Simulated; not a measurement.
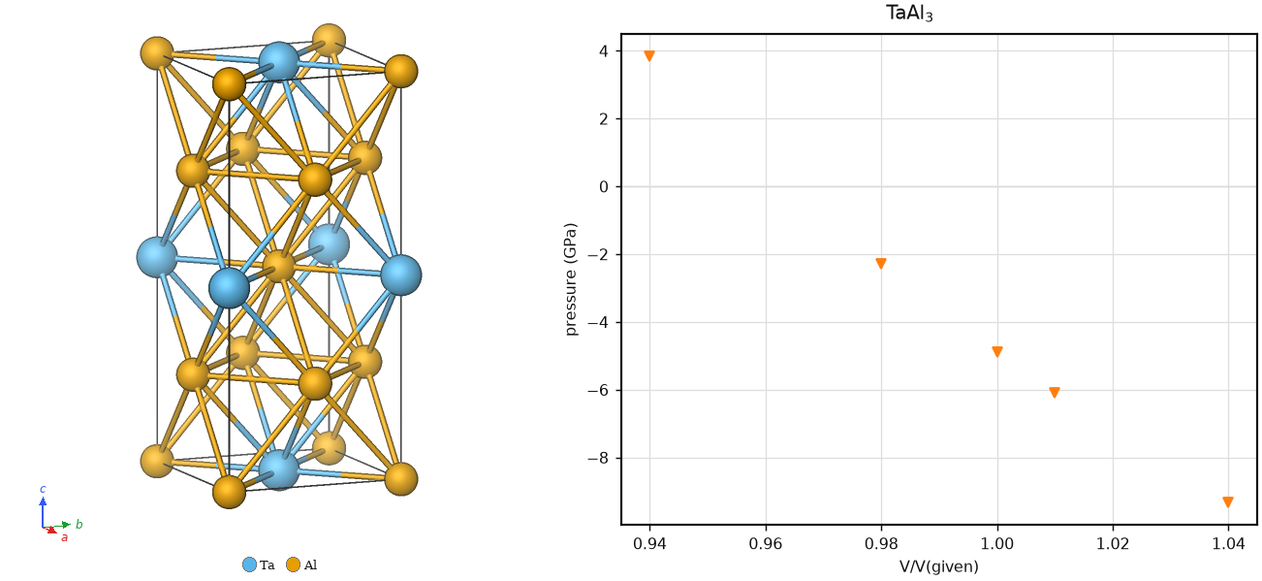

The plot gives the computed pressure against V/V(given) for TaAl₃, space group I4/mmm (No. 139). The conventional cell is drawn beside the plot.

Starting cell:
```xyz
4
Lattice="-1.9206 1.9206 4.2701 1.9206 -1.9206 4.2701 1.9206 1.9206 -4.2701" Properties=species:S:1:pos:R:3 pbc="T T T"
Ta    0.0000    0.0000    4.2701
Al    0.0000    0.0000    0.0000
Al    0.0000    1.9206    2.1351
Al    1.9206    0.0000    2.1351
```

Calculation: periodic Kohn-Sham DFT of a crystal at fixed atoms, scaled to the stated factor times the given cell; pressure positive in compression. Level: LDA.

```csv
setting,value
method,all-electron PAW
relativity,scalar
k mesh,15×15×15
occupations,Fermi–Dirac
smearing width,0.05 eV
nucleus,Gaussian
```

V(given) is 15.75 Å³/atom.

What does the pressure do across the range?

It falls from 3.8 GPa at V/V(given) 0.94 to −9.3 GPa at 1.04, and changes sign near 0.97.

What does the calculation give for the volume at zero pressure from a fit of the pressures?

15.2 Å³/atom.

Limits of the calculation: field gradient without spin-orbit coupling on heavy atoms; no gap: field gradients move with the k mesh; no spin-orbit coupling on heavy atoms; shape and atomic fractions are frozen while scaling, which makes layered, chain and framework solids too stiff.

Time and hardware: 5 timed runs behind this (inputs of 4 atoms) took 2.8 to 3.3 min of wall time each (median 3 min), on one thread of Arm Neoverse V2. Launch command: `dft run input.yaml --threads 1 --pin off --max-ram 4096MiB --backend cpu --events-out ev --progress --plain --runs-dir out`. The hosts were shared with other jobs. The program was a development build.
